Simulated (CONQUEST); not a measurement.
## Energy of Ge along an even scaling of the cell

System: Ge (P6₃/mmc, 8 atoms in the cell).
Method: Kohn-Sham DFT of a periodic cell, PBEsol, PseudoDojo NC PBEsol, no spin polarisation (CONQUEST 1.3).

The 7 runs differ only in the geometry, by an even scaling of the cell at fixed fractional positions. The structure derives from a Materials Project entry.

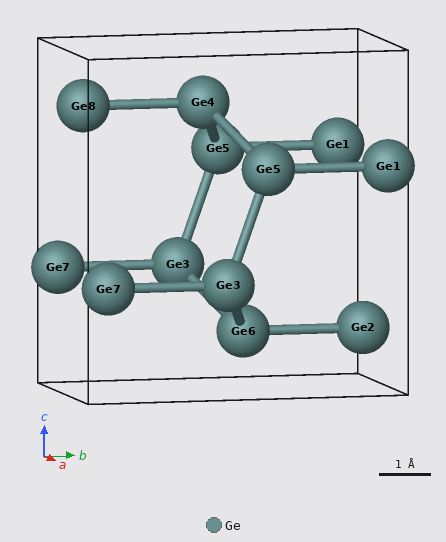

Figure 1. The structure of run 4 (ball-and-stick view of the cell of the calculation, seen slightly off an axis; atoms are numbered from 1 in the order of the input). An atom can appear more than once, as a periodic image.

**Input of run 4**
```
IO.Title Ge
IO.Coordinates coords.dat
IO.FractionalAtomicCoords T
IO.Iprint 2
IO.Iprint_init 1
General.NumberOfSpecies 1
General.PseudopotentialType hamann
AtomMove.TypeOfRun static
AtomMove.FullStress T
Grid.PointsAlongX 40
Grid.PointsAlongY 64
Grid.PointsAlongZ 72
DM.SolutionMethod diagon
Diag.MPMesh T
Diag.GammaCentred T
Diag.MPMeshX 7
Diag.MPMeshY 4
Diag.MPMeshZ 4
Diag.kT 0.00183747
minE.SCTolerance 1e-6
SC.MaxIters 100
IO.AtomChargeOutput T
%block ChemicalSpeciesLabel
1 72.610 Ge
%endblock
```

Command:
```bash
OMP_NUM_THREADS=1 Conquest
```

Lattice vectors (Å) and fractional positions of run 4:
```
   3.997586    0.000000    0.000000
   0.000000    6.599378    0.000000
   0.000000    0.000000    6.924022
Ge  0.000000  0.937099  0.666667
Ge  0.500000  0.937099  0.166667
Ge  0.000000  0.437099  0.333333
Ge  0.500000  0.437099  0.833333
Ge  0.000000  0.562901  0.666667
Ge  0.500000  0.562901  0.166667
Ge  0.000000  0.062901  0.333333
Ge  0.500000  0.062901  0.833333
```

Run 6 has the same physical settings and fractional positions; its lattice vectors (Å) are:
```
   4.050192    0.000000    0.000000
   0.000000    6.686222    0.000000
   0.000000    0.000000    7.015138
```

**Results, with one run withheld**

| run | volume per atom (Å³) | free energy per atom, from the lowest run given (meV) | pressure (GPa) | gap on the mesh (eV) |
| --- | --- | --- | --- | --- |
| 1 | 21.463 | 23.71 | 5.47 | 0.00 |
| 2 | 21.920 | 10.81 | 3.59 | 0.00 |
| 3 | 22.377 | 3.23 | 1.83 | 0.00 |
| 4 | 22.833 | 0.00 | 0.50 | 0.12 |
| 5 | 23.290 | 0.61 | −0.91 | 0.15 |
| 6 | 23.747 | ? | ? | ? |
| 7 | 24.203 | 12.91 | −3.35 | 0.05 |

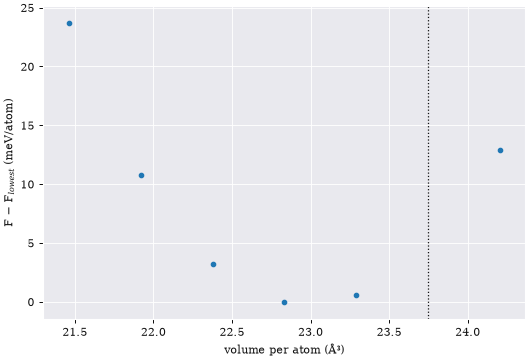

Figure 2. Free energy per atom of the runs given; the dotted line marks run 6.

What should run 6 give?

A cubic polynomial in V^(−2/3) (the Birch–Murnaghan form), fitted to the 6 runs given, misses them by at most 0.11 meV per atom. With x = V^(−2/3) − 0.12491 Å⁻², it reads F = 0.69702 + 1671.3 x + 7.3155e+05 x² + 5.174e+05 x³ (meV per atom). At run 6 it gives 5.16 meV per atom, and the run itself gives 4.94. The slope of the fit gives a pressure −dF/dV of −2.16 GPa there, and the run prints −2.09 GPa. The two needn't agree exactly: the fit is approximate, and the printed stress carries an error of its own. The fit has its minimum at 22.967 Å³ per atom, where V d²F/dV² gives 69.3 GPa. Cell shape and fractional positions are held, so this is the stiffness under even scaling; the relaxed bulk modulus wasn't computed. The gap on the mesh lies between 0.00 eV (run 1) and 0.15 eV (run 5); run 6 has 0.10 eV. These are gaps of this functional on this mesh, which can miss the band edges; they aren't the measured gap.

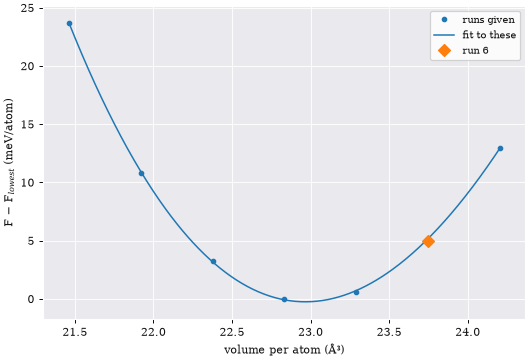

Figure 3. The fit and the withheld run.

**Some lines of the output (run 6)**
```
[...]
      Using Fermi-Dirac smearing
          Free Energy (E-TS)               :      -713.521268057449788 Ha
          DFT Total Energy                 :      -713.496914487294134 Ha
          Free Energy (E-TS)               :      -713.504649744364542 Ha
          DFT Total Energy                 :      -713.500717346969964 Ha
          Free Energy (E-TS)               :      -713.501436388943944 Ha
          DFT Total Energy                 :      -713.501299810057731 Ha
          Free Energy (E-TS)               :      -713.501418453178871 Ha
          DFT Total Energy                 :      -713.501305033143012 Ha
          Free Energy (E-TS)               :      -713.501417579368649 Ha
          DFT Total Energy                 :      -713.501305027256308 Ha
      | Free Energy as E-TS      =      -713.501417579368649 Ha
      |* DFT total energy        =      -713.501305027256308 Ha
    force: Average pressure:     -2.08998358 GPa
```

Notes: With a small basis of atomic orbitals these values can differ much from converged plane-wave results.

Timing: 7 timed runs behind this (PBEsol equation of state) took 2.6 to 3.5 min of wall time each (median 2.9 min), on one thread of Intel Xeon at 2.5 GHz (Skylake/Cascade Lake). The hosts were shared, so the times are rough.
